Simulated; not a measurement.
# Geometry relaxation of MgS

The run: geometry relaxation of MgS (F-43m, 2 atoms in the cell). Method and program: DFT PBEsol, scalar-relativistic, plane waves, PAW, no spin polarisation.

The structure derives from a Materials Project entry. It belongs to a series of runs on one base structure; here: relaxed at 1 GPa.

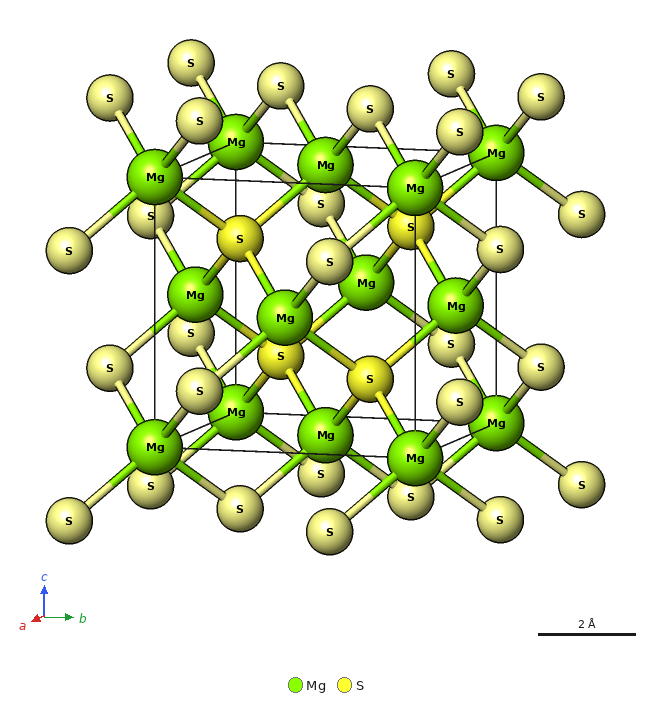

Figure 1. The input geometry (ball-and-stick view of the cell 4 times as large as that of the calculation, set on its symmetry axes, seen slightly off an axis; neighbours outside the cell are drawn fainter). Near neighbours in the crystal (not all of them lie inside the picture): Mg has 4 S at 2.45 Å; S has 4 Mg at 2.45 Å.

## Key numbers

| quantity | value |
| --- | --- |
| outcome | converged |
| space group (tolerance 0.01 Å) | F-43m (216) |
| electrons treated | 16 |
| free energy | −2799.7597 eV |
| Fermi energy | 3.252 eV |
| gap on the k-point mesh | 3.40 eV |
| pressure | 1.01 GPa |
| final volume | 44.38 Å³ |
| largest force (length of the vector) at the end | under 0.001 eV/Å |
| final cell | a = 3.974 Å, b = 3.974 Å, c = 3.974 Å, α = 60.00°, β = 60.00°, γ = 60.00° |
| hardware | 1 thread of an Arm (aarch64) CPU, shared host |
| wall time | 13 s |
| peak memory | 0.29 GiB |

## Input
```yaml
crystal:
  lattice:
    - [0.0, 2.825892037, 2.825892037]
    - [2.825892037, 0.0, 2.825892037]
    - [2.825892037, 2.825892037, 0.0]
  atoms:
    - { symbol: Mg, position: [0.0, 0.0, 0.0] }
    - { symbol: S, position: [0.75, 0.75, 0.75] }
basis:
  ecutwfc: 420
kpoints:
  mp_grid: { grid: [8, 8, 8] }
hamiltonian:
  xc: pbesol
scf:
  occupations: { method: fixed }
output:
  forces: true
  stress: true
  eigenvalues: true
  write_density: true
  write_potential: true
  elf: true
  volumetric_format: npy
relax:
  adjacent_minimum: "off"
  f_tol: 0.001
  max_steps: 60
  cell: { stress_tol: 0.02, p_target: 1.0 }
```

Launch command:
```bash
dft run input.yaml --threads 1 --pin off --max-ram 1228MiB --backend cpu --events-out ev --progress --plain --runs-dir out
```

## Output
```
Engine: dft, aarch64-unknown-linux-gnu
Pseudopotentials: kind: paw
Pseudopotential: Mg, paw, valence charge 10, recommended cutoff 420 eV (normal), Mg.paw
Pseudopotential: S, paw, valence charge 6, recommended cutoff 420 eV (normal), S.paw
Functional definition: PBEsol
  exchange = pbesol_x
  correlation = pbesol_c
Crystal: 2 atoms, lattice volume = 45.133 Å³
Basis set: ecut = 420 eV, 893 PW (Γ), exchange–correlation on 54×54×54 points (8 copies of the dense FFT grid, shifted against one another)
Bands: 12, of which v1, the nominal top of the filled ones, is band 8 counted from 1 (7 counted from 0)
Symmetry: 24 space group operations
Space group: F-43m (ITA 216), of the structure as read, at distance tolerance 3.6e-5 Å
k-points: 29 of 512 (time reversal used)
Non-local potential: Mg, projectors of the file, l = 0: 3, l = 1: 2, l = 2: 1
Non-local potential: S, projectors of the file, l = 0: 2, l = 1: 2, l = 2: 2
PAW form: soft (Blöchl's): semilocal exchange-correlation on the pseudo side does not see the compensation charge
PAW frozen core: Mg, regenerated for the run's functional, and the local potential with it (the file was generated under x = pbe(κ = 0.804, μ = 0.2195149727645171), c = pbe(β = 0.06672455060314922))
PAW frozen core: S, regenerated for the run's functional, and the local potential with it (the file was generated under x = pbe(κ = 0.804, μ = 0.2195149727645171), c = pbe(β = 0.06672455060314922))
PAW one-centre angular grid: Mg, 110 points (default); XC on 64 Gauss nodes
PAW one-centre angular grid: S, 110 points (default); XC on 64 Gauss nodes
Initial density: superposition of atomic densities (neutral atoms: chi_scale 0, normalization atom), corrected by the library's trained network
Initial wavefunctions: pseudopotential atomic-orbital guess
Functional: x = pbesol(κ = 0.804, μ = 0.12345679012345678), c = pbesol(β = 0.046)
SCF iter   1: F=—  HF=-2799.765075 eV  |F-HF|=—  |Δ(HF+E_count)|=         —  Δρ=3.21e-3  dr2=7.56e-3  ethr=1.77e-3  ⟨swp⟩=5.3  Hψ=1891  notcnv=0  defer=53
preconditioner: auto → none  [insulator: Δε(μ)=3.276 eV  Ē_g=11.025 eV  n_scr=14 (ndim 8)  ℏωp=15.6 eV  f_vac=0.016  ε∞_Penn≈3.0]
SCF iter   2: F=—  HF=-2799.761971 eV  |F-HF|=—  |Δ(HF+E_count)|=   3.10e-3  Δρ=9.34e-4  dr2=2.34e-4  ethr=4.72e-5  ⟨swp⟩=2.1  Hψ=749  notcnv=0  defer=54
SCF iter   3: F=—  HF=-2799.761972 eV  |F-HF|=—  |Δ(HF+E_count)|=   1.66e-6  Δρ=3.35e-4  dr2=3.64e-5  ethr=1.46e-6  ⟨swp⟩=2.0  Hψ=605  notcnv=0  defer=54
SCF iter   4: F=—  HF=-2799.761991 eV  |F-HF|=—  |Δ(HF+E_count)|=   1.85e-5  Δρ=6.06e-5  dr2=9.08e-7  ethr=2.27e-7  ⟨swp⟩=2.0  Hψ=437  notcnv=0  defer=31
iter 5 did not close the SCF: its close was put off for the readings that it lacked (scf_convergence_deferred on its scf_iter line)
SCF iter   5: F=-2799.761992 eV  HF=-2799.761992 eV  |F-HF|=8.10e-9  |Δ(HF+E_count)|=   8.82e-7  Δρ=5.03e-6  dr2=8.69e-9  ethr=5.68e-9  ⟨swp⟩=2.1  Hψ=433  notcnv=0  defer=35
SCF iter   6: F=-2799.761992 eV  HF=-2799.761992 eV  |F-HF|=3.29e-10  |Δ(HF+E_count)|=   1.14e-8  Δρ=1.15e-6  dr2=4.49e-10  ethr=5.43e-11  ⟨swp⟩=7.3  Hψ=2377  notcnv=0
SCF 1 converged in 6 iterations: F = -2799.761992 eV  dr2 = 4.49e-10
  greatest PAW one-centre occupation: 1.000 electrons in one spin orbital (limit 2), on the Mg atom at site 0 (counted from 0), in its partial waves of l = 0
relax step   1: F+E_penalty+E_count = -2799.76199166 eV  Δ(F+E_penalty+E_count) = +0.000e0 eV  max|allowed force component| = 1.156e-16 eV/Å  Δτ_max = 0.0000 Å  P = +0.001 GPa  Ω = 45.133 Å³  (6 SCF iters, dr2 threshold 1.00e-7 eV, accepted)
Crystal: 2 atoms, lattice volume = 44.608 Å³
Initial density: handed on by an earlier stage of this run
Initial wavefunctions: those handed on with the density
iter 1 solved again at ethr=8.58e-7 eV; its pass at ethr=3.10e-3 eV (dr2=1.37e-4 eV) is discarded
SCF iter   1: F=—  HF=-2799.760912 eV  |F-HF|=—  |Δ(HF+E_count)|=         —  Δρ=4.08e-4  dr2=1.36e-4  ethr=8.58e-7  ⟨swp⟩=2.0  Hψ=2140  notcnv=0  defer=54
preconditioner: auto → none  [insulator: Δε(μ)=3.377 eV  Ē_g=11.119 eV  n_scr=14 (ndim 8)  ℏωp=15.7 eV  f_vac=0.011  ε∞_Penn≈3.0]
SCF iter   2: F=—  HF=-2799.760878 eV  |F-HF|=—  |Δ(HF+E_count)|=   3.40e-5  Δρ=1.60e-4  dr2=1.64e-5  ethr=8.47e-7  ⟨swp⟩=2.9  Hψ=541  notcnv=0  defer=55
SCF iter   3: F=—  HF=-2799.760877 eV  |F-HF|=—  |Δ(HF+E_count)|=   1.58e-6  Δρ=4.93e-5  dr2=1.40e-6  ethr=1.02e-7  ⟨swp⟩=2.2  Hψ=509  notcnv=0  defer=58
SCF iter   4: F=-2799.760877 eV  HF=-2799.760877 eV  |F-HF|=2.40e-8  |Δ(HF+E_count)|=   2.53e-8  Δρ=1.22e-5  dr2=4.53e-8  ethr=1.25e-9  ⟨swp⟩=11.8  Hψ=2853  notcnv=0
SCF 2 converged in 4 iterations: F = -2799.760877 eV  dr2 = 4.53e-8
  Residual-converged pass: ⟨swp⟩=1.1  Hψ=466  notcnv=0  max |occ|·‖R‖ = 7.1e-9 eV (tolerance 1.0e-8 eV)  dr2=4.53e-8  dr2_onsite=4.15e-9  max |Δocc| = 0.0e0
relax step   2: F+E_penalty+E_count = -2799.76087696 eV  Δ(F+E_penalty+E_count) = +1.115e-3 eV  max|allowed force component| = 2.718e-17 eV/Å  Δτ_max = 0.0000 Å  P = +0.693 GPa  Ω = 44.608 Å³  energy of the carried Pulay correction = +1.267e-5 eV  (4 SCF iters, dr2 threshold 2.00e-7 eV, accepted)
Crystal: 2 atoms, lattice volume = 44.379 Å³
iter 1 solved again at ethr=1.69e-7 eV; its pass at ethr=3.10e-3 eV (dr2=2.70e-5 eV) is discarded
SCF iter   1: F=—  HF=-2799.759671 eV  |F-HF|=—  |Δ(HF+E_count)|=         —  Δρ=1.80e-4  dr2=2.67e-5  ethr=1.69e-7  ⟨swp⟩=2.0  Hψ=2085  notcnv=0  defer=6
preconditioner: auto → none  [insulator: Δε(μ)=3.402 eV  Ē_g=11.143 eV  n_scr=14 (ndim 8)  ℏωp=15.8 eV  f_vac=0.011  ε∞_Penn≈3.0]
SCF iter   2: F=—  HF=-2799.759670 eV  |F-HF|=—  |Δ(HF+E_count)|=   1.01e-6  Δρ=7.36e-5  dr2=3.34e-6  ethr=1.67e-7  ⟨swp⟩=3.0  Hψ=551  notcnv=0  defer=1
SCF iter   3: F=—  HF=-2799.759670 eV  |F-HF|=—  |Δ(HF+E_count)|=   1.06e-7  Δρ=2.22e-5  dr2=2.85e-7  ethr=2.09e-8  ⟨swp⟩=2.2  Hψ=467  notcnv=0
SCF iter   4: F=-2799.759670 eV  HF=-2799.759670 eV  |F-HF|=4.80e-9  |Δ(HF+E_count)|=   1.88e-8  Δρ=5.44e-6  dr2=9.38e-9  ethr=1.25e-9  ⟨swp⟩=10.1  Hψ=2536  notcnv=0
SCF 3 converged in 4 iterations: F = -2799.759670 eV  dr2 = 9.38e-9
relax step   3: F+E_penalty+E_count = -2799.75966966 eV  Δ(F+E_penalty+E_count) = +1.207e-3 eV  max|allowed force component| = 7.922e-17 eV/Å  Δτ_max = 0.0000 Å  P = +1.008 GPa  Ω = 44.379 Å³  energy of the carried Pulay correction = +1.823e-5 eV  (4 SCF iters, dr2 threshold 2.00e-7 eV, accepted)
Initial wavefunctions: pseudopotential atomic-orbital guess (no wavefunctions were taken with the density)
iter 1 solved again at ethr=4.46e-6 eV; its pass at ethr=3.10e-3 eV (dr2=7.13e-4 eV) is discarded
SCF iter   1: F=—  HF=-2799.759642 eV  |F-HF|=—  |Δ(HF+E_count)|=         —  Δρ=8.37e-6  dr2=1.64e-8  ethr=4.46e-6  ⟨swp⟩=2.4  Hψ=2677  notcnv=0  defer=53
eigensolver tolerance schedule: the retry pair's looser diagonalisation over-reported the residual by 43582.44 of it (diagonalisation noise at an unbounded share of the residual, at the tolerance the schedule requests for it); recorded, not acted on — ethr = c·dr2/N_el stays at c = 1.0e-1
preconditioner: auto → none  [insulator: Δε(μ)=3.402 eV  Ē_g=11.142 eV  n_scr=14 (ndim 8)  ℏωp=15.8 eV  f_vac=0.012  ε∞_Penn≈3.0]
SCF iter   2: F=—  HF=-2799.759650 eV  |F-HF|=—  |Δ(HF+E_count)|=   8.17e-6  Δρ=2.89e-6  dr2=1.77e-9  ethr=1.02e-10  ⟨swp⟩=3.7  Hψ=728  notcnv=0  defer=51
SCF iter   3: F=—  HF=-2799.759650 eV  |F-HF|=—  |Δ(HF+E_count)|=   2.82e-9  Δρ=1.26e-6  dr2=3.14e-10  ethr=1.11e-11  ⟨swp⟩=2.9  Hψ=557  notcnv=0  defer=51
SCF iter   4: F=—  HF=-2799.759650 eV  |F-HF|=—  |Δ(HF+E_count)|=  7.38e-10  Δρ=1.54e-7  dr2=7.81e-12  ethr=1.96e-12  ⟨swp⟩=2.0  Hψ=448  notcnv=0  defer=51
SCF iter   5: F=-2799.759650 eV  HF=-2799.759650 eV  |F-HF|=4.55e-13  |Δ(HF+E_count)|=  4.55e-12  Δρ=7.97e-8  dr2=1.49e-12  ethr=1.00e-12  ⟨swp⟩=7.5  Hψ=1829  notcnv=0
SCF 4 converged in 5 iterations: F = -2799.759650 eV  dr2 = 1.49e-12
relax step   4: F+E_penalty+E_count = -2799.75965036 eV  Δ(F+E_penalty+E_count) = +1.930e-5 eV  max|allowed force component| = 8.211e-17 eV/Å  Δτ_max = 0.0000 Å  P = +1.007 GPa  Ω = 44.379 Å³  stress off target by 7.48e-3 GPa  SCF on the basis re-selected at this cell (its energy is not comparable with the rows above)  (5 SCF iters)
```

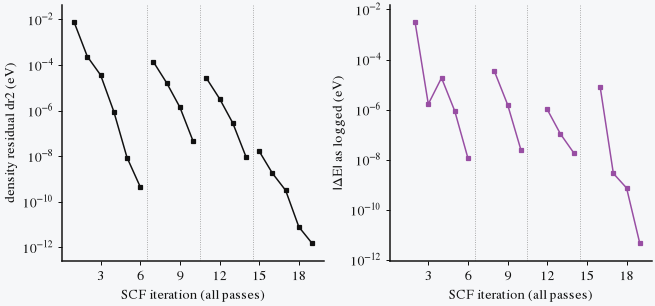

Figure 2. Convergence of the self-consistent field: density residual dr2 and size of the energy change against the SCF iteration. The dotted lines part the SCF passes of the relaxation: geometry steps, rejected trials and re-solves on a re-selected basis. The passes take 6, 4, 4 and 5 iterations.

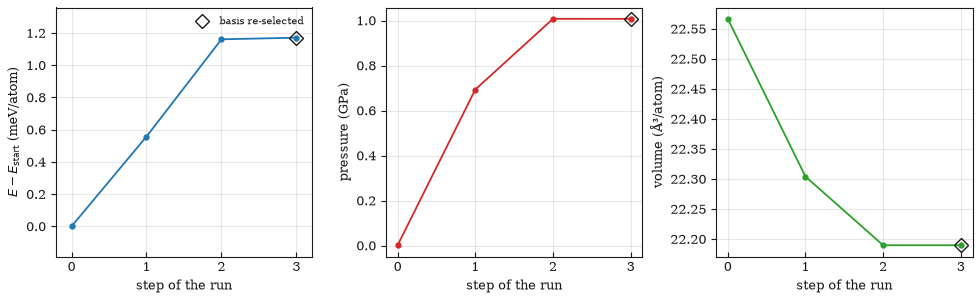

Figure 3. Progress of the relaxation, step by step (the first geometry is step 0 here and step 1 in the log).

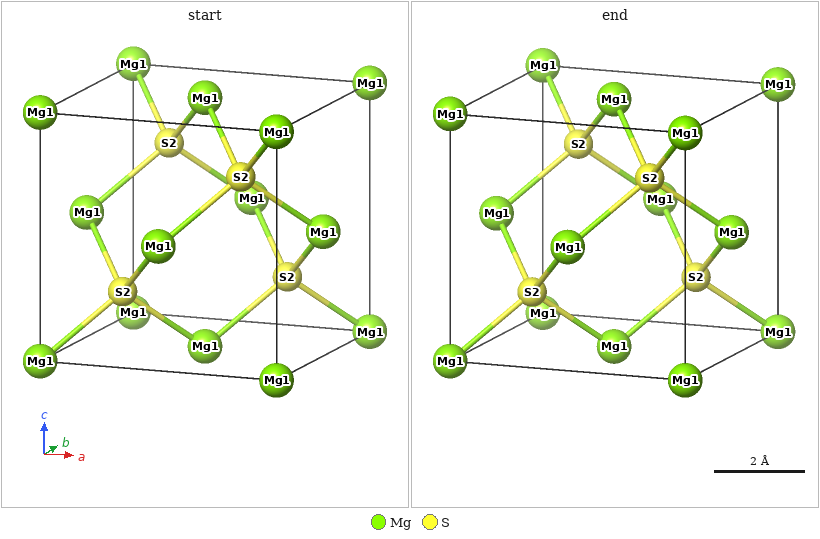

Figure 4. Before (left) and after (right) the relaxation, at one scale (ball-and-stick view of the cell 4 times as large as that of the calculation, set on its symmetry axes, seen slightly off an axis). Over 2 geometry steps the energy rises by 1.2 meV per atom. With the target pressure of 1 GPa, the enthalpy E + pV changes by −1.2 meV per atom. All forces vanish by symmetry, so only the cell relaxes. Pressure: 0.00 GPa at the start and 1.01 GPa at the end. The atoms keep their places relative to the cell (all moves are under 0.005 Å). The drawn cell changes as follows: a = b = c 5.652 → 5.620 Å (−0.6 %); the volume changes by −1.7 %. Among the contacts that change: Mg1–S2 2.447 → 2.434 Å. The space group stays F-43m (No. 216). A last SCF at the same geometry on a re-selected plane-wave basis shifts the energy by +0.0 meV per atom. (Atoms are counted from 1 in the order of the input.)

```
basis re-selected at this cell: Δ(F+E_penalty+E_count) = +1.930e-5 eV, ΔP = -0.000 GPa vs the last step (what re-selecting the basis moved, of the pressure what is left beyond the Pulay correction that the steps carried, after the strain that the cell walked since its last selection, with what the two solves' SCF thresholds leave and, on support functions, any second-order correction that the steps lacked; it is no measure of the basis error at this ecutwfc). This SCF's stress stands 7.48e-3 GPa from its target on what of the cell is left free (relax.cell.stress_tol is 2.00e-2 GPa) and its largest allowed force component is 8.21e-17 eV/Å (relax.f_tol is 1.00e-3 eV/Å): within both
SCF converged after 5 iterations
Free energy (F): -2799.759650 eV
Harris-Foulkes:  -2799.759650 eV  (|F-HF|=4.55e-13)
Internal energy: -2799.759650 eV  (E = F + TS)
E sigma→0 (E₀):  -2799.759650 eV
Fermi energy:    3.252414 eV
--- Per-component energies (eV) ---
  E_band       = -366.010567
  E_kinetic    = 184.146840
  E_local      = -1873.322660  (includes V_loc(G=0)·N_el)
  E_nonlocal   = 124.476538
  E_hartree    = 677.953856
  E_xc         = -125.734832
  E_vxc        = -125.792416  (∫ρ·V_xc dr)
  E_paw        = -865.316419  (= ΣΔE_a)
  E_vpaw       = -31.426590  (= ΣTr[D̂ρ^β])
  E_aug_tail   = 0.000001  (compensation charges beyond the density's cutoff)
  E_ewald      = -922.083786
  E_core_change = 0.120812  (= ΣΔE_core)
  E_smearing   = -0.000000  (= −TS)
  E_closure    = 0.000000  (closes the sum)
  Σ components = -2799.759650   (vs F -2799.759650, Δ=0.00e0)
--- Forces (eV/Å), atoms counted from 1 ---
  atom   1  Mg     0.00000000     0.00000000     0.00000000
  atom   2  S      0.00000000    -0.00000000    -0.00000000
  max |Σ_I F_I| component: 1.13e-16 eV/Å
--- Stress (GPa, compression-positive) ---
        1.007483      -0.000000      -0.000000
       -0.000000       1.007483       0.000000
       -0.000000       0.000000       1.007483
  P = ⅓ Tr σ = 1.0075 GPa (10.075 kbar)
--- Band table (eV; the first three rows and the last of 29) ---
  k-point 0: bands = ["-70.0817", "-37.0256", "-37.0256", "-37.0256", "-8.0921", "3.2524", "3.2524", "3.2524", "6.6542", "11.1472", "11.1472", "11.1472"]
  k-point 1: bands = ["-70.0817", "-37.0260", "-37.0256", "-37.0256", "-7.9989", "2.5400", "3.1974", "3.1974", "7.3338", "10.9619", "11.3284", "11.3284"]
  k-point 2: bands = ["-70.0817", "-37.0271", "-37.0258", "-37.0258", "-7.7568", "1.3243", "3.0735", "3.0735", "8.1886", "11.0092", "11.3516", "11.3516"]
  k-point 28: bands = ["-70.0816", "-37.0279", "-37.0273", "-37.0267", "-7.1142", "0.8894", "1.3275", "1.8590", "8.6444", "11.2444", "11.3257", "11.7438"]
--- Relaxed structure (3 steps of the walk, 3 accepted, 1 SCFs on fresh bases) ---
  F+E_penalty+E_count = -2799.75965036 eV   max|allowed force component| = 8.211e-17 eV/Å   (the final SCF, on the basis selected at the relaxed cell)
  cell:  # Å, volume = 44.3795 Å³
    - [1.8725492220891293e-33, 2.8100711191713432, 2.8100711191713432]
    - [2.8100711191713432, 7.64305804934344e-35, 2.8100711191713432]
    - [2.8100711191713432, 2.8100711191713432, 6.369215041119542e-35]
  atoms:
    - { symbol: Mg, position: [-2.7403181780001635e-34, 1.0932875632435884e-34, -1.0932875632435884e-34] }
    - { symbol: S, position: [0.7500000000000001, 0.7500000000000001, 0.7500000000000001] }
```

## Trajectory as extended XYZ (Å, eV, eV/Å), 4 frames, from step=1 to step=4
```
2
Lattice="0.0000 2.8259 2.8259 2.8259 0.0000 2.8259 2.8259 2.8259 0.0000" Properties=species:S:1:pos:R:3:forces:R:3 step=1 energy=-2799.76199 pressure_GPa=0.00
Mg    0.0000    0.0000    0.0000    0.0000   0.0000   0.0000
S     4.2388    4.2388    4.2388    0.0000   0.0000   0.0000
2
Lattice="0.0000 2.8149 2.8149 2.8149 0.0000 2.8149 2.8149 2.8149 0.0000" Properties=species:S:1:pos:R:3:forces:R:3 step=2 energy=-2799.76088 pressure_GPa=0.69
Mg    0.0000    0.0000    0.0000    0.0000   0.0000   0.0000
S     4.2223    4.2223    4.2223    0.0000   0.0000   0.0000
2
Lattice="0.0000 2.8101 2.8101 2.8101 0.0000 2.8101 2.8101 2.8101 0.0000" Properties=species:S:1:pos:R:3:forces:R:3 step=3 energy=-2799.75967 pressure_GPa=1.01
Mg    0.0000    0.0000    0.0000    0.0000   0.0000   0.0000
S     4.2151    4.2151    4.2151    0.0000   0.0000   0.0000
2
Lattice="0.0000 2.8101 2.8101 2.8101 0.0000 2.8101 2.8101 2.8101 0.0000" Properties=species:S:1:pos:R:3:forces:R:3 step=4 energy=-2799.75965 pressure_GPa=1.01
Mg    0.0000    0.0000    0.0000    0.0000   0.0000   0.0000
S     4.2151    4.2151    4.2151    0.0000   0.0000   0.0000
```

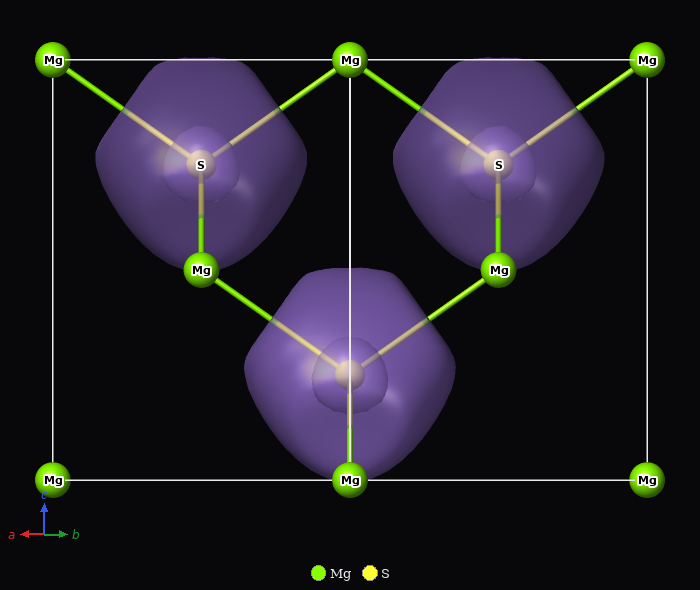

Figure 5. Isosurface of the electron localisation function at 0.65 (purple), seen along [110]. Core shells and regions of very low density are left out. Sticks mark near contacts. The outline is the cell set on symmetry axes. Values along some short contacts: Mg–S (2.43 Å): the ELF is about 0.80 at the midpoint. In a PAW calculation such maps are meaningful between the atoms, not at the nuclei.

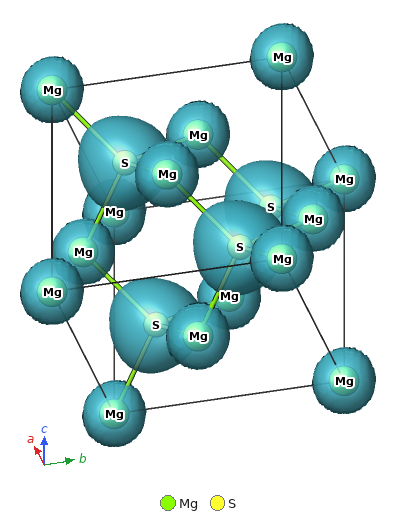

Figure 6. Isosurface of the valence pseudo-density at 0.4 e/Å³ (cyan), seen at an oblique angle. Sticks mark near contacts. The outline is the cell set on symmetry axes. At this value the density breaks into separate islands; it holds about 75 % of the electrons treated as valence (semicore included). It is pinched off along the Mg–S (2.43 Å) contacts. On the grid the lowest density along these lines, outside the cores, is 0.27 e/Å³ (Mg–S, 2.43 Å).
